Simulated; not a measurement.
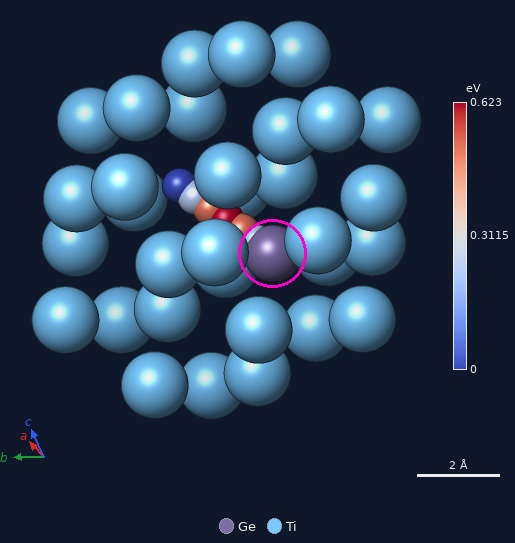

A search for the minimum-energy path of a defect cell of composition Ti16Ge (17 atoms in the cell) by the nudged elastic band. Images are numbered from 0 (start) to 6 (end). The start is drawn whole; smaller spheres mark the moving atoms (Ge) in the later images, joined by lines and coloured by the energy of the image relative to the start. The picture is a spheres-only view of the atoms within 5.1 Å of the middle of the path, seen from a free direction. The moving atom is ringed, with any periodic copies.

Method: DFT PBE, scalar-relativistic, plane waves, PAW.

Input
```yaml
crystal:
  lattice:
    - [2.2897681504, -3.9659947741, 5.6643452958]
    - [2.2897681504, 3.9659947741, 5.6643452958]
    - [-4.5795363009, 0.0, 5.6643452958]
  atoms:
    - { symbol: Ge, position: [0.3311631792, 0.3311631792, 0.3311631792] }
    - { symbol: Ti, position: [0.6666894038, 0.6666894038, 0.6666894038] }
    - { symbol: Ti, position: [0.8327571928, 0.8327571928, 0.8327571928] }
    - { symbol: Ti, position: [1.0007227447, 0.0007227447, 0.0007227447] }
    - { symbol: Ti, position: [0.1653299304, 0.1653299304, 0.1653299304] }
    - { symbol: Ti, position: [0.750744586, 0.416729575, 0.0808360865] }
    - { symbol: Ti, position: [0.9232467381, 0.5832874866, 0.2468243023] }
    - { symbol: Ti, position: [0.0808360865, 0.750744586, 0.416729575] }
    - { symbol: Ti, position: [0.2468243023, 0.9232467381, 0.5832874866] }
    - { symbol: Ti, position: [0.416729575, 0.0808360865, 0.750744586] }
    - { symbol: Ti, position: [0.5832874866, 0.2468243023, 0.9232467381] }
    - { symbol: Ti, position: [0.0808360865, 0.416729575, 0.750744586] }
    - { symbol: Ti, position: [0.2468243023, 0.5832874866, 0.9232467381] }
    - { symbol: Ti, position: [0.416729575, 0.750744586, 0.0808360865] }
    - { symbol: Ti, position: [0.5832874866, 0.9232467381, 0.2468243023] }
    - { symbol: Ti, position: [0.750744586, 0.0808360865, 0.416729575] }
    - { symbol: Ti, position: [0.9232467381, 0.2468243023, 0.5832874866] }
basis:
  ecutwfc: 420
  xc_grid: 2
kpoints:
  mp_grid: { grid: [4, 4, 4], shift: [0.5, 0.5, 0.5] }
hamiltonian:
  xc: pbe
scf:
  occupations: { method: gaussian, width: 0.1 }
output:
  forces: true
neb:
  images: 5
  f_tol: 0.05
  max_iterations: 70
  order_check: false
  final_atoms:
    - { symbol: Ge, position: [0.5021701326, 0.5021701326, 0.5021701326] }
    - { symbol: Ti, position: [0.6680032777, 0.6680032777, 0.6680032777] }
    - { symbol: Ti, position: [0.8326106498, 0.8326106498, 0.8326106498] }
    - { symbol: Ti, position: [1.0005762021, 0.0005762021, 0.0005762021] }
    - { symbol: Ti, position: [0.1666440039, 0.1666440039, 0.1666440039] }
    - { symbol: Ti, position: [0.7524972437, 0.4166036768, 0.0825887538] }
    - { symbol: Ti, position: [0.9100865564, 0.5865090308, 0.2500459388] }
    - { symbol: Ti, position: [0.0825887538, 0.7524972437, 0.4166036768] }
    - { symbol: Ti, position: [0.2500459388, 0.9100865564, 0.5865090308] }
    - { symbol: Ti, position: [0.4166036768, 0.0825887538, 0.7524972437] }
    - { symbol: Ti, position: [0.5865090308, 0.2500459388, 0.9100865564] }
    - { symbol: Ti, position: [0.0825887538, 0.4166036768, 0.7524972437] }
    - { symbol: Ti, position: [0.2500459388, 0.5865090308, 0.9100865564] }
    - { symbol: Ti, position: [0.4166036768, 0.7524972437, 0.0825887538] }
    - { symbol: Ti, position: [0.5865090308, 0.9100865564, 0.2500459388] }
    - { symbol: Ti, position: [0.7524972437, 0.0825887538, 0.4166036768] }
    - { symbol: Ti, position: [0.9100865564, 0.2500459388, 0.5865090308] }
```

Command:
```bash
dft run input.yaml --threads 4 --pin off --max-ram 10240MiB --backend cpu --events-out ev --progress --plain --runs-dir out
```

Q: What moves, how far, and at what cost in energy?

A: The Ge atom travels furthest, 2.91 Å from end to end, along [1 1 1], on a straight line. At the highest image its nearest neighbour (Ti) is 2.68 Å away, against 2.82 Å at the start. The barrier is about 0.62 eV in both directions, with image 3 at the top; the ends have the same energy. The band converged in 3 iterations. The largest component of the band force went from 0.27 to 0.02 eV/Å. The climbing image converged on the top of the path. Its curvatures weren't checked.

Limits of the set-up: the periodic images lie only 7.3 Å apart, so the values are limited by the cell's size.

Cost: 27 min on 4 threads of Intel(R) Xeon(R) Processor @ 2.50GHz (Skylake/Cascade Lake), with other jobs on the host, peak memory 4.9 GiB.
